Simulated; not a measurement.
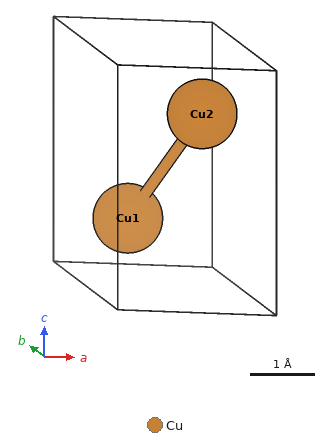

Fig. 1: The structure (ball-and-stick view of the cell of the calculation, seen at an oblique angle; atoms are numbered from 1 in the order of the input). Near neighbours in the crystal (not all of them lie inside the picture): Cu has 12 Cu at 2.52 to 2.53 Å.

**From Cu to Zn**

System: Cu (P6₃/mmc, 2 atoms in the cell).
Method of the first run: DFT PBEsol, scalar-relativistic, plane waves, PAW, no spin polarisation.
System of the second run: Zn (P6₃/mmc, 2 atoms in the cell).

On the first run: The structure derives from a Materials Project entry. On the second run: The structure was made by swapping elements on the sites of another compound; it need not be a known phase. It belongs to a series of runs on one base structure; here: Cu -> Zn on all its sites. Text and figures count atoms from 1; the logs count them from 0 in places.

**The input, the first run**
```yaml
crystal:
  lattice:
    - [2.5340966698, 0.0, 0.0]
    - [-1.2670483349, 2.1945920917, 0.0]
    - [0.0, 0.0, 4.112571]
  atoms:
    - { symbol: Cu, position: [0.33333333, 0.66666667, 0.25] }
    - { symbol: Cu, position: [0.66666667, 0.33333333, 0.75] }
basis:
  ecutwfc: 420
kpoints:
  mp_grid: { grid: [12, 12, 4] }
hamiltonian:
  xc: pbesol
scf:
  occupations: { method: gaussian, width: 0.1 }
output:
  forces: true
  stress: true
  eigenvalues: true
```

Launched with:
```bash
dft run input.yaml --threads 1 --pin off --max-ram 2560MiB --backend cpu --events-out ev --progress --plain --runs-dir out
```

Hardware: 1 thread of AMD EPYC (Zen 3), 32 GiB of memory available, shared host.

**Output, shortened to warnings, some set-up lines, iterations and results (the first run)**
```
Basis set: ecut = 420 eV, 451 PW (Γ), exchange–correlation on 36×36×60 points (8 copies of the dense FFT grid, shifted against one another)
Symmetry: 24 space group operations
k-points: 57 of 576
Initial density: superposition of atomic densities (neutral atoms: chi_scale 0, normalization atom), corrected by the library's trained network
[...]
SCF iter   1: F=—  HF=-13177.531688 eV  |F-HF|=—  |Δ(HF+E_count)|=         —  Δρ=2.34e-2  dr2=6.57e-2  ethr=1.77e-3  ⟨swp⟩=4.9  Hψ=4808  notcnv=0
SCF iter   2: F=—  HF=-13177.518040 eV  |F-HF|=—  |Δ(HF+E_count)|=   1.36e-2  Δρ=5.91e-3  dr2=4.73e-3  ethr=1.73e-4  ⟨swp⟩=2.4  Hψ=2397  notcnv=0  defer=12
SCF iter   3: F=—  HF=-13177.517060 eV  |F-HF|=—  |Δ(HF+E_count)|=   9.80e-4  Δρ=1.55e-3  dr2=3.28e-4  ethr=1.24e-5  ⟨swp⟩=1.1  Hψ=1305  notcnv=0  defer=12
SCF iter   4: F=—  HF=-13177.516941 eV  |F-HF|=—  |Δ(HF+E_count)|=   1.19e-4  Δρ=9.13e-5  dr2=6.50e-7  ethr=8.62e-7  ⟨swp⟩=2.4  Hψ=1868  notcnv=0  defer=12
SCF iter   5: F=—  HF=-13177.516929 eV  |F-HF|=—  |Δ(HF+E_count)|=   1.22e-5  Δρ=9.51e-6  dr2=3.75e-9  ethr=1.71e-9  ⟨swp⟩=2.0  Hψ=2088  notcnv=0  defer=12
SCF iter   6: F=-13177.516929 eV  HF=-13177.516929 eV  |F-HF|=0.00e0  |Δ(HF+E_count)|=   9.70e-9  Δρ=5.67e-7  dr2=2.85e-11  ethr=9.88e-12  ⟨swp⟩=2.5  Hψ=4550  notcnv=0
SCF 1 converged in 6 iterations: F = -13177.516929 eV  dr2 = 2.85e-11
SCF converged after 6 iterations
Free energy (F): -13177.516929 eV
Harris-Foulkes:  -13177.516929 eV  (|F-HF|=0.00e0)
Internal energy: -13177.509132 eV  (E = F + TS)
E sigma→0 (E₀):  -13177.513030 eV
Entropy (-TS):   -0.007797 eV (-3.898 meV/atom)
Fermi energy:    17.142011 eV
--- Per-component energies (eV) ---
  E_band       = -699.396317
  E_kinetic    = 600.913142
  E_local      = -7979.732137  (includes V_loc(G=0)·N_el)
  E_nonlocal   = 782.078791
  E_hartree    = 3512.869944
  E_xc         = -178.612692
  E_vxc        = -231.525092  (∫ρ·V_xc dr)
  E_paw        = -3251.601806  (= ΣΔE_a)
  E_vpaw       = -896.872021  (= ΣTr[D̂ρ^β])
  E_aug_tail   = 0.000513  (compensation charges beyond the density's cutoff)
  E_ewald      = -6663.837290
  E_core_change = 0.412404  (= ΣΔE_core)
  E_smearing   = -0.007797  (= −TS)
  E_closure    = -0.000000  (closes the sum)
  Σ components = -13177.516929   (vs F -13177.516929, Δ=0.00e0)
--- Forces (eV/Å), atoms counted from 1 ---
  atom   1  Cu    -0.00000000     0.00000000    -0.00000000
  atom   2  Cu     0.00000000    -0.00000000     0.00000000
  max |Σ_I F_I| component: 4.63e-18 eV/Å
--- Stress (GPa, compression-positive) ---
       -1.860146      -0.000000       0.000000
       -0.000000      -1.860146      -0.000000
        0.000000      -0.000000      -1.438046
  P = ⅓ Tr σ = -1.7194 GPa (-17.194 kbar)
```

For the second run the input was changed thus:
```diff
-    - [2.5340966698, 0.0, 0.0]
-    - [-1.2670483349, 2.1945920917, 0.0]
-    - [0.0, 0.0, 4.112571]
+    - [2.3913135891, 0.0, 0.0]
+    - [-1.1956567945, 2.0709383166, 0.0]
+    - [0.0, 0.0, 3.9053927956]
-    - { symbol: Cu, position: [0.33333333, 0.66666667, 0.25] }
-    - { symbol: Cu, position: [0.66666667, 0.33333333, 0.75] }
+    - { symbol: Zn, position: [0.3333333333, 0.6666666667, 0.25] }
+    - { symbol: Zn, position: [0.6666666667, 0.3333333333, 0.75] }
-  mp_grid: { grid: [12, 12, 4] }
+  mp_grid: { grid: [12, 12, 6] }
```

What does this change do to the results?

The total energies belong to different systems, so their difference says nothing on which is more stable or more accurate. The pressure goes from −1.72 to 85.93 GPa. The volume per atom goes from 11.44 to 9.67 Å³. The number of SCF iterations is the same. The irreducible k-points go from 57 to 76. The plane waves at Γ go from 451 to 373.

**Output, shortened to warnings, some set-up lines, iterations and results (the second run)**
```
Basis set: ecut = 420 eV, 373 PW (Γ), exchange–correlation on 32×32×54 points (8 copies of the dense FFT grid, shifted against one another)
Symmetry: 24 space group operations
k-points: 76 of 864
Initial density: superposition of atomic densities (neutral atoms: chi_scale 0, normalization atom), corrected by the library's trained network
[...]
SCF iter   1: F=—  HF=-6560.217007 eV  |F-HF|=—  |Δ(HF+E_count)|=         —  Δρ=4.50e-3  dr2=2.31e-3  ethr=1.77e-3  ⟨swp⟩=5.4  Hψ=6445  notcnv=0
SCF iter   2: F=—  HF=-6560.217802 eV  |F-HF|=—  |Δ(HF+E_count)|=   7.95e-4  Δρ=3.26e-3  dr2=8.02e-4  ethr=9.63e-6  ⟨swp⟩=2.6  Hψ=3038  notcnv=0  defer=2
SCF iter   3: F=—  HF=-6560.217338 eV  |F-HF|=—  |Δ(HF+E_count)|=   4.64e-4  Δρ=8.57e-4  dr2=2.94e-5  ethr=3.34e-6  ⟨swp⟩=2.0  Hψ=2072  notcnv=0  defer=2
SCF iter   4: F=—  HF=-6560.217355 eV  |F-HF|=—  |Δ(HF+E_count)|=   1.65e-5  Δρ=2.53e-5  dr2=4.27e-8  ethr=1.22e-7  ⟨swp⟩=2.3  Hψ=2213  notcnv=0  defer=2
SCF iter   5: F=—  HF=-6560.217354 eV  |F-HF|=—  |Δ(HF+E_count)|=   8.22e-7  Δρ=2.87e-5  dr2=9.30e-8  ethr=1.78e-10  ⟨swp⟩=3.6  Hψ=3079  notcnv=0  defer=2
SCF iter   6: F=-6560.217353 eV  HF=-6560.217353 eV  |F-HF|=1.75e-8  |Δ(HF+E_count)|=   2.62e-7  Δρ=4.58e-6  dr2=1.66e-9  ethr=1.78e-10  ⟨swp⟩=7.2  Hψ=6977  notcnv=0
SCF 1 converged in 6 iterations: F = -6560.217353 eV  dr2 = 1.66e-9
SCF converged after 6 iterations
Free energy (F): -6560.217353 eV
Harris-Foulkes:  -6560.217353 eV  (|F-HF|=1.75e-8)
Internal energy: -6560.216203 eV  (E = F + TS)
E sigma→0 (E₀):  -6560.216778 eV
Entropy (-TS):   -0.001150 eV (-0.575 meV/atom)
Fermi energy:    19.889078 eV
--- Per-component energies (eV) ---
  E_band       = 260.997838
  E_kinetic    = 275.590325
  E_local      = -2444.626343  (includes V_loc(G=0)·N_el)
  E_nonlocal   = 1219.060031
  E_hartree    = 1048.343872
  E_xc         = -281.590627
  E_vxc        = -118.229478  (∫ρ·V_xc dr)
  E_paw        = -3567.610795  (= ΣΔE_a)
  E_vpaw       = -767.484382  (= ΣTr[D̂ρ^β])
  E_aug_tail   = -0.000699  (compensation charges beyond the density's cutoff)
  E_ewald      = -2810.976677
  E_core_change = 1.594710  (= ΣΔE_core)
  E_smearing   = -0.001150  (= −TS)
  E_closure    = 0.000000  (closes the sum)
  Σ components = -6560.217353   (vs F -6560.217353, Δ=0.00e0)
--- Forces (eV/Å), atoms counted from 1 ---
  atom   1  Zn    -0.00000000     0.00000000     0.00000000
  atom   2  Zn     0.00000000    -0.00000000     0.00000000
  max |Σ_I F_I| component: 3.70e-17 eV/Å
--- Stress (GPa, compression-positive) ---
       87.312505      -0.000000       0.000000
        0.000000      87.312505       0.000000
        0.000000       0.000000      83.158196
  P = ⅓ Tr σ = 85.9277 GPa (859.277 kbar)
```

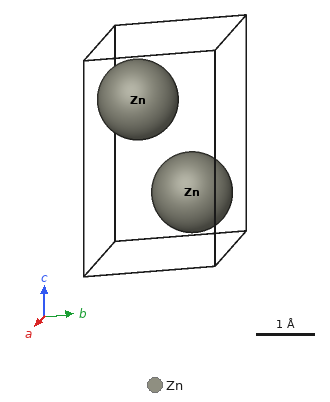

Fig. 2: The input structure of the second run (spheres-only view of the cell of the calculation, seen slightly off an axis).

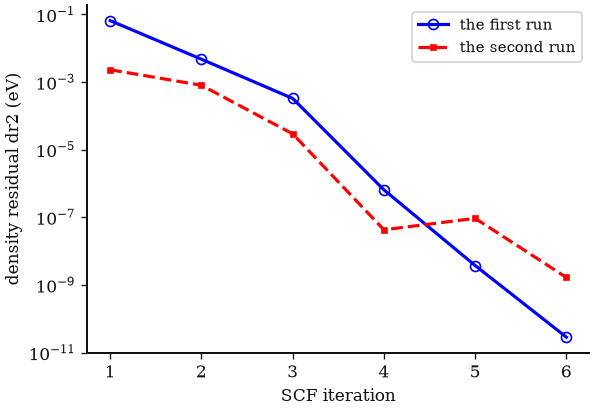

Fig. 3: Convergence of the two runs: density residual dr2 against the SCF iteration. The first run takes 6 iterations in all, and the second run takes 6.

**The two runs side by side**

| quantity | the first run | the second run |
| --- | --- | --- |
| outcome | converged | converged |
| free energy per atom (eV) | −6588.7585 | −3280.1087 |
| energy per atom, smearing taken to zero (eV) | −6588.7565 | −3280.1084 |
| gap on the mesh (eV) | 0.00 | 0.00 |
| pressure (GPa) | −1.72 | 85.93 |
| volume per atom (Å³) | 11.44 | 9.67 |
| largest force (eV/Å) | 0.000 | 0.000 |
| SCF iterations | 6 | 6 |
| irreducible k-points | 57 | 76 |
| plane waves at Γ | 451 | 373 |
| wall time (shared host) | 1.9 s | 1.9 s |

For the second run: The cell is under a pressure of 86 GPa at this level, so it is not at its volume of zero pressure.
